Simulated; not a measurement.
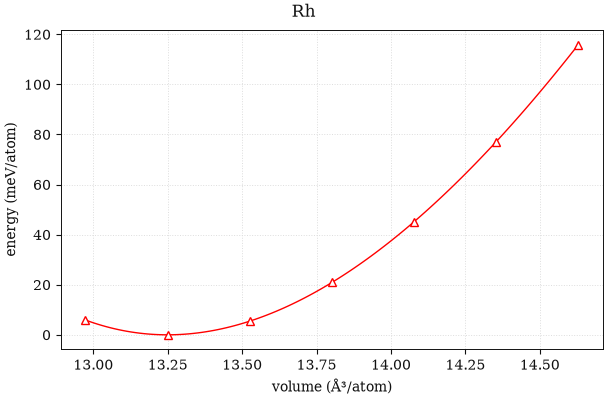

The plot gives the computed energy against volume for Rh, space group P6_3/mmc (No. 194).

The given structure:
```
Rh
1.0
     2.69174    0.00000    0.00000
    -1.34587    2.33112    0.00000
     0.00000    0.00000    8.79807
Rh
4
Direct
  0.66667 0.33333 0.75000
  0.00000 0.00000 0.50000
  0.33333 0.66667 0.25000
  0.00000 0.00000 0.00000
```

How it was computed, with an electronic-structure code: plane-wave DFT, no spin polarisation; energies at scaled volumes of the given cell, shape and fractions fixed, counted from the fit's minimum, third-order Birch-Murnaghan fit. Level: LDA.

- k mesh: 11×11×3
- occupations: Fermi–Dirac
- smearing width: 0.05 eV
- potentials: built-in PAW
- wave cutoff: 420 eV
- density cutoff: 1680 eV

This calculation gives: equilibrium volume 13.25 Å³/atom and bulk modulus 316 GPa.

Now the level changes from LDA to r2SCAN. The second calculation uses wave cutoff 500.0 eV. Predict the effect.

The equilibrium volume rises from 13.25 to 13.74 Å³/atom (+3.7 %) and the bulk modulus falls from 316 to 280 GPa (−11 %).

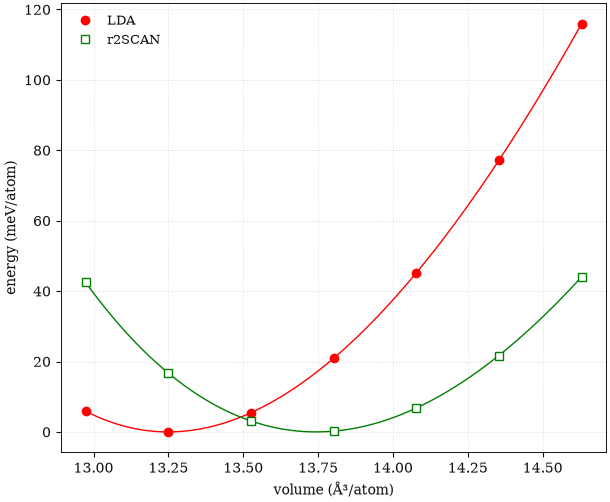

The two results together.

For both, limits of the calculation: the atomic fractions, and in a volume scan the shape, are frozen while scaling, which makes layered, chain and framework solids too stiff.

V0 and the bulk modulus come from third-order Birch–Murnaghan fits.

Wall time of the runs with 4 atoms in the input: LDA single point (7 runs), 1.1 to 1.6 s each; r2SCAN single point (7 runs), 2.9 to 3.7 s each; LDA equation of state, 9.3 s; r2SCAN equation of state, 22 s. They ran on 2 threads of Intel Xeon Platinum 8488C (Sapphire Rapids). This isn't a like-for-like benchmark. The hosts were shared with other jobs. The program was a development build.
